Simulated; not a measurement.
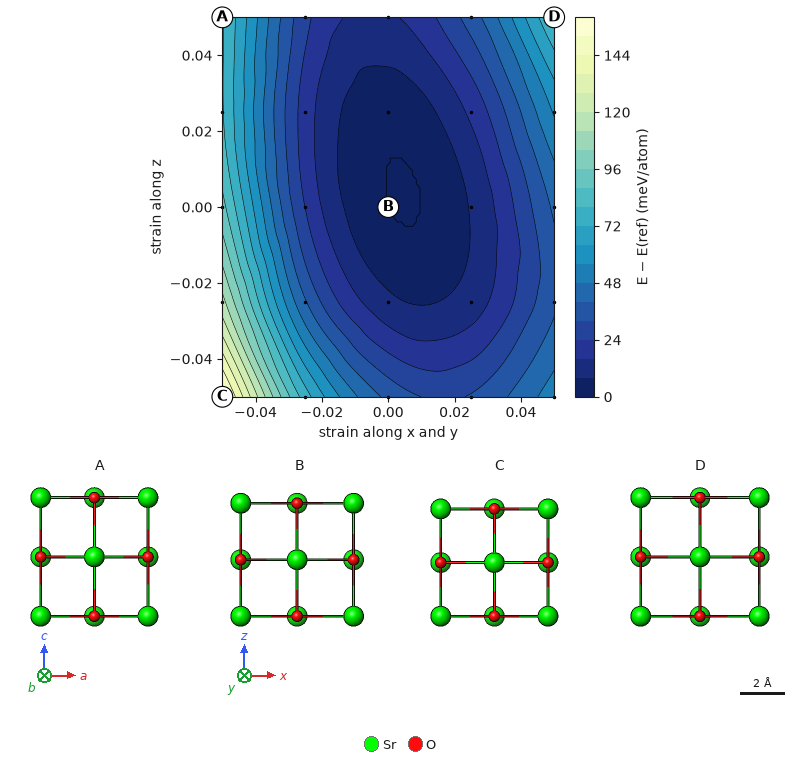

A scan of crystalline SrO (Fm-3m): the cell is strained equally along x and y and separately along z, with the atoms kept at their fractional coordinates. x, y and z are the Cartesian axes of the input. The map is interpolated between the computed points (dots). The lettered frames are marked on it. A ball-and-stick model of the conventional cell (4 times the calculation's cell), seen along the b axis. Lengths and directions refer to the drawn axes.

Method: DFT r2SCAN, scalar-relativistic, plane waves, PAW. (plane-wave cutoff 500 eV; k-point mesh 8 × 8 × 8; occupations gaussian; smearing width 0.05 eV; no spin polarisation). Energies (free energies at the smearing named) are counted from the cell as listed in its source, which wasn't relaxed.

Describe the energy landscape.

Answer. In pairs of (strain along x and y; strain along z): the lowest computed point lies at (0.000, 0.000) (0.0 meV/atom), the highest at (−0.050, −0.050) (157.3 meV/atom). The valley is tilted: raising the in-plane strain is made harder by raising the strain along z. Over the ranges scanned the energy rises more along the first axis, the in-plane strain. The pressure runs from −9.3 GPa at (0.050, 0.050) to 22.5 GPa at (−0.050, −0.050). The frames lie at A (−0.050, 0.050): 81.0 meV/atom, B (0.000, 0.000): 0.0 meV/atom, C (−0.050, −0.050): 157.3 meV/atom, D (0.050, 0.050): 80.7 meV/atom.

Timing: 25 of the runs behind this (r2SCAN single point; inputs of 2 atoms) needed 2 to 5 s of wall time each (median 3.6 s), on one thread of Arm Neoverse V2. Launch command: `dft run input.yaml --threads 1 --pin off --max-ram 2560MiB --backend cpu --events-out ev --progress --plain --runs-dir out`. The hosts were shared, so the times are rough. The program was a development build.
